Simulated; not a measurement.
**SnSe: 6 runs along one coordinate**

System: SnSe (Fm-3m, 2 atoms in the cell).
Method: Kohn-Sham DFT of a periodic cell, HSE06, built-in PAW, no spin polarisation.

The 6 runs differ only in the geometry, by an even scaling of the cell at fixed fractional positions. The structure derives from an entry of the Crystallography Open Database.

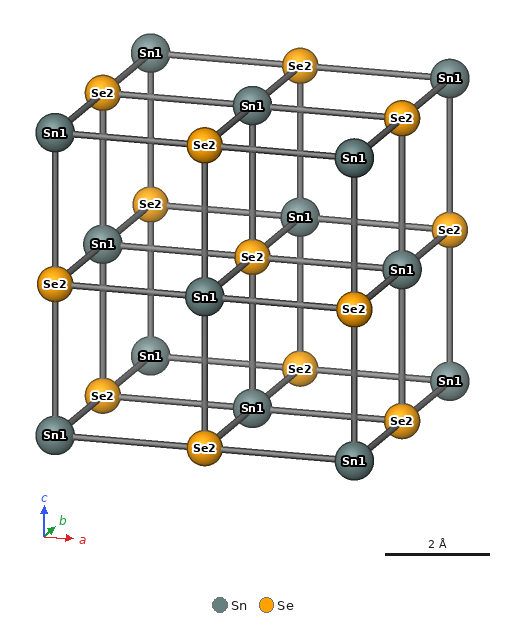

Figure 1. The structure of run 4 (ball-and-stick view of the cell 4 times as large as that of the calculation, set on its symmetry axes, seen slightly off an axis; atoms are numbered from 1 in the order of the input).

## Input of run 4
```yaml
crystal:
  lattice:
    - [0.0, 3.0299343558, 3.0299343558]
    - [3.0299343558, 0.0, 3.0299343558]
    - [3.0299343558, 3.0299343558, 0.0]
  atoms:
    - { symbol: Sn, position: [0.0, 0.0, 0.0] }
    - { symbol: Se, position: [0.5, 0.5, 0.5] }
hamiltonian:
  xc: hse06
  pseudopotentials: { kind: paw }
kpoints:
  mp_grid: { grid: [6, 6, 6] }
scf:
  occupations: { method: fermi_dirac, width: 0.05 }
output:
  forces: true
  stress: true
  eigenvalues: true
```

Lattice vectors (Å) and fractional positions of run 4:
```
   0.000000    3.029934    3.029934
   3.029934    0.000000    3.029934
   3.029934    3.029934    0.000000
Sn  0.000000  0.000000  0.000000
Se  0.500000  0.500000  0.500000
```

Run 2 differs from it as follows:
```diff
-    - [0.0, 3.0299343558, 3.0299343558]
-    - [3.0299343558, 0.0, 3.0299343558]
-    - [3.0299343558, 3.0299343558, 0.0]
+    - [0.0, 2.989798049, 2.989798049]
+    - [2.989798049, 0.0, 2.989798049]
+    - [2.989798049, 2.989798049, 0.0]
```

## Results, with one run withheld

```tsv
run	volume per atom (Å³)	free energy per atom, from the lowest run given (meV)	pressure (GPa)	gap on the mesh (eV)
1	26.180	3.41	1.67	0.62
2	26.725	?	?	?
3	27.271	0.00	−0.59	0.40
4	27.816	3.66	−1.54	0.29
5	28.362	10.35	−2.38	0.20
6	28.907	19.68	−3.09	0.10
```

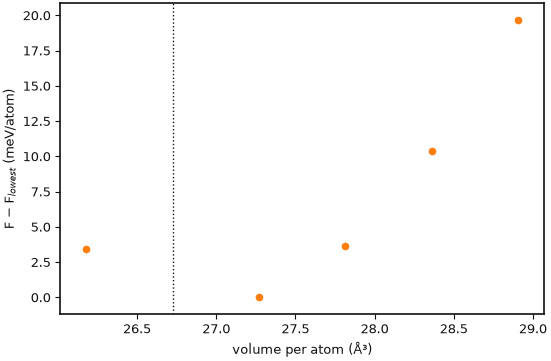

Figure 2. Free energy per atom of the runs given; the dotted line marks run 2.

What should run 2 give?

A cubic polynomial in V^(−2/3) (the Birch–Murnaghan form), fitted to the 5 runs given, misses them by under 0.01 meV per atom. With x = V^(−2/3) − 0.10928 Å⁻², it reads F = 2.462 − 3121.1 x + 7.9023e+05 x² + 4.6179e+06 x³ (meV per atom). At run 2 it gives −0.24 meV per atom, and the run itself gives −0.21. The slope of the fit gives a pressure −dF/dV of 0.48 GPa there, and the run prints 0.48 GPa. The fit has its minimum at 26.960 Å³ per atom, where V d²F/dV² gives 53.4 GPa: the bulk modulus at this level, since symmetry fixes the shape and the positions. The gap on the mesh goes, without turning, from 0.62 eV in run 1 to 0.10 eV in run 6; run 2 has 0.50 eV. These are gaps of this functional on this mesh, which can miss the band edges; they aren't the measured gap.

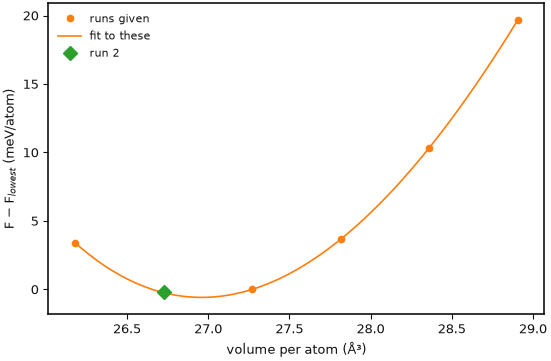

Figure 3. The fit and the withheld run.

## Output, shortened to warnings, some set-up lines, iterations and results (run 2)
```
Warning: output.stress: scf.convergence.dr2_threshold = 1e-7 eV (the SCF's general default) is looser than the 2e-10 eV advised for a printed stress (1e-10 eV for each atom of the cell: 2). What an SCF threshold leaves in a stress goes as its square root, and in the free energy as the threshold itself, and one threshold admits the most on a small cell: of the crystals measured, under no hybrid …
Warning: output.stress: scf.exx.energy_threshold = 1e-6 eV is looser than the 2e-8 eV advised for a stress under a hybrid functional (1e-8 eV for each atom of the cell: 2). Every SCF of the exchange loop can meet its threshold on dr2 while the loop round them stops early: no threshold on dr2 bounds what that leaves in the stress. Set scf.exx.energy_threshold to 2e-8 eV or tighter. The threshold …
Basis set: ecut = 420 eV, 1037 PW (Γ), exchange–correlation on 60×60×60 points (8 copies of the dense FFT grid, shifted against one another)
Symmetry: 48 space group operations
k-points: 16 of 216
Initial density: superposition of atomic densities (neutral atoms: chi_scale 0, normalization atom), corrected by the library's trained network
[...]
SCF iter   1: F=—  HF=-11494.170304 eV  |F-HF|=—  |Δ(HF+E_count)|=         —  Δρ=1.03e-3  dr2=7.77e-4  ethr=1.77e-3  ⟨swp⟩=7.8  Hψ=1192  notcnv=0
SCF iter   2: F=—  HF=-11494.170660 eV  |F-HF|=—  |Δ(HF+E_count)|=   3.56e-4  Δρ=4.36e-4  dr2=1.17e-4  ethr=2.59e-6  ⟨swp⟩=4.2  Hψ=984  notcnv=0
SCF iter   3: F=-11494.170672 eV  HF=-11494.170651 eV  |F-HF|=2.09e-5  |Δ(HF+E_count)|=   8.79e-6  Δρ=2.23e-4  dr2=1.18e-5  ethr=3.91e-7  ⟨swp⟩=3.6  Hψ=629  notcnv=0
SCF 1 stopped early in 3 iterations: F = -11494.170672 eV  dr2 = 1.18e-5
SCF iter   1: F=—  HF=-11499.661836 eV  |F-HF|=—  |Δ(HF+E_count)|=         —  Δρ=4.77e-3  dr2=1.31e-2  ethr=3.93e-7  ⟨swp⟩=6.4  Hψ=1486  notcnv=0
[... 7 lines ...]
SCF iter   2: F=—  HF=-11499.658875 eV  |F-HF|=—  |Δ(HF+E_count)|=   1.46e-6  Δρ=2.37e-5  dr2=2.26e-7  ethr=1.38e-9  ⟨swp⟩=4.2  Hψ=1110  notcnv=0
SCF iter   3: F=—  HF=-11499.658875 eV  |F-HF|=—  |Δ(HF+E_count)|=  7.33e-10  Δρ=1.14e-5  dr2=1.30e-7  ethr=4.07e-10  ⟨swp⟩=2.0  Hψ=545  notcnv=0
SCF iter   4: F=—  HF=-11499.658876 eV  |F-HF|=—  |Δ(HF+E_count)|=   5.74e-7  Δρ=7.84e-6  dr2=4.70e-8  ethr=8.60e-11  ⟨swp⟩=4.1  Hψ=1076  notcnv=0
SCF iter   5: F=-11499.658876 eV  HF=-11499.658876 eV  |F-HF|=8.49e-10  |Δ(HF+E_count)|=   1.51e-8  Δρ=9.02e-7  dr2=1.26e-9  ethr=8.60e-11  ⟨swp⟩=3.0  Hψ=603  notcnv=0
SCF 3 converged in 5 iterations: F = -11499.658876 eV  dr2 = 1.26e-9
  Residual-converged pass: ⟨swp⟩=3.0  Hψ=599  notcnv=0  max |occ|·‖R‖ = 2.3e-6 eV (tolerance 2.4e-6 eV)  dr2=1.25e-9  dr2_onsite=1.41e-9  max |Δocc| = 2.6e-13
hybrid outer 2: dexx = +5.375e-7 eV, tail = 2.06e-8 eV, Δε = 3.56e-3 eV (about 1.19e-4 eV left of the loop's levels)
hybrid SCF converged: 2 outer / 11 inner (+3 warm-up), last move |dexx| = 5.38e-7 eV, tail = 2.06e-8 eV
Stability not checked: this state was not tested for a lower state beside it, because the functional holds exact exchange (a hybrid, or Hartree-Fock), whose exchange loop this test does not read (fock_operator; see scf.lower_state_search)
Free energy (F): -11499.658876 eV
Frozen-core exchange: fock
Harris-Foulkes:  -11499.658876 eV  (|F-HF|=8.49e-10)
Internal energy: -11499.658732 eV  (E = F + TS)
E sigma→0 (E₀):  -11499.658804 eV
Entropy (-TS):   -0.000144 eV (-0.072 meV/atom)
Fermi energy:    9.711064 eV
--- Per-component energies (eV) ---
  E_band       = -544.200191
  E_kinetic    = 302.010485
  E_local      = -3288.620636  (includes V_loc(G=0)·N_el)
  E_nonlocal   = -630.102832
  E_hartree    = 1736.755726
  E_xc         = -384.979942
  E_vxc        = -156.191811  (∫ρ·V_xc dr)
  E_exx        = -104.290198  (= α·E_x^exact, valence–valence)
  E_paw        = -6046.540187  (= ΣΔE_a)
  E_vpaw       = -36.227409  (= ΣTr[D̂ρ^β])
  E_aug_tail   = -0.000630  (compensation charges beyond the density's cutoff)
  E_ewald      = -3083.078412
  E_core_change = -0.812107  (= ΣΔE_core)
  E_smearing   = -0.000144  (= −TS)
  E_closure    = 0.000001  (closes the sum)
  Σ components = -11499.658876   (vs F -11499.658876, Δ=1.82e-12)
--- Forces (eV/Å), atoms counted from 1 ---
  atom   1  Sn     0.00000000    -0.00000000     0.00000000
  atom   2  Se     0.00000000    -0.00000000     0.00000000
  max |Σ_I F_I| component: 7.48e-29 eV/Å
--- Stress (GPa, compression-positive) ---
        0.478117       0.000000      -0.000000
       -0.000000       0.478117       0.000000
        0.000000      -0.000000       0.478117
  P = ⅓ Tr σ = 0.4781 GPa (4.781 kbar)
```

Warnings of the run: the exchange loop's threshold is looser than advised for the stress; the SCF threshold is looser than advised for the printed stress.

Time and hardware: 6 timed runs behind this (HSE06 single point; inputs of 2 atoms) took 16 to 21 s of wall time each (median 17 s), on one NVIDIA H100 GPU, with 2 threads of AMD EPYC 7R13 (Zen 3). The hosts were shared, so the times are rough. The program was a development build.
